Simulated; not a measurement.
System: CuO₂.

```
CELL_PARAMETERS angstrom
2.36360 0.00000 0.00000
0.00000 2.36401 0.00000
0.00000 0.00000 7.25998
ATOMIC_POSITIONS crystal
Cu 0.00000 0.00000 0.00000
O 0.00000 0.00000 0.41605
O 0.00000 0.00000 0.58395
```

Space group P4/mmm (the run itself found Pmmm); a cell that goes back to a database of computed crystals (as listed there, or changed since), not necessarily the ambient phase; computed without spin polarisation.

Theory: DFT PBE+D3(BJ), scalar-relativistic, plane waves, PAW.

Predict the valence pseudo-density and electron localisation function between the atoms.

Answer. Cu–Cu (2.36 Å): the density is about 0.31 e/Å³ at the midpoint; the ELF is about 0.20 at the midpoint: no localised pair shows between them.

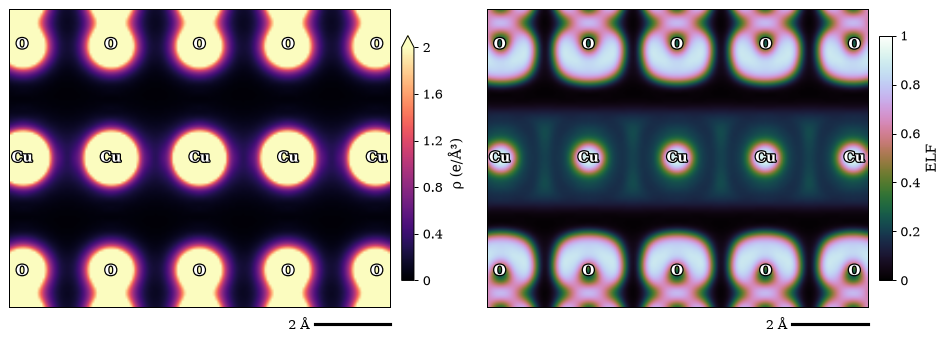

Computed valence pseudo-density and electron localisation function on the (010) plane of the conventional cell, in this order. 

In a PAW calculation such maps are meaningful between the atoms, not at the nuclei.

Cost: the PBE+D3(BJ) single point behind this (3 atoms in its input) took 2.1 s on 2 threads of AMD EPYC 9R45 (Zen 5), with a peak memory of 0.5 GiB. The host was shared with other jobs. The program was a development build.
